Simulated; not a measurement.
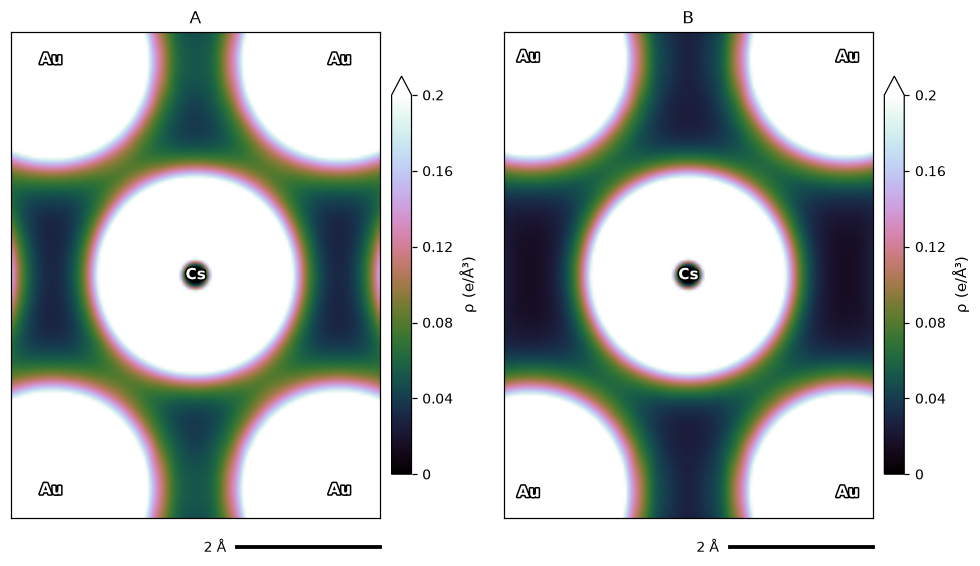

CsAu. The valence charge density (pseudo) of two cells that differ in size and shape, on the (011) plane of each (indices in the axes of the calculation cell), at one length scale and on one colour scale; one has 36.6 and the other 41.5 Å³ an atom.

These are results of an electronic-structure code, DFT PBEsol, scalar-relativistic, plane waves, PAW, not measurements.

Core electrons are frozen (PAW), and the valence fields are smoothed inside the atomic spheres.

Which is the denser cell? Describe the effect of the change.

Answer. Panel A is the smaller cell, by 12 % in volume. From the larger cell to the smaller, Cs–Au goes from 3.78 to 3.63 Å, and the density at its midpoint from 0.06 to 0.08 e/Å³; the pressure goes from −1.5 to −0.3 GPa; the Kohn–Sham gap goes from 0.90 eV to 0.63 eV.

Of two timed runs behind this (PBEsol single point; inputs of 2 atoms), the shorter took 1.6 s of wall time and the longer 1.7 s, on one thread (processor not recorded). The program was a development build.
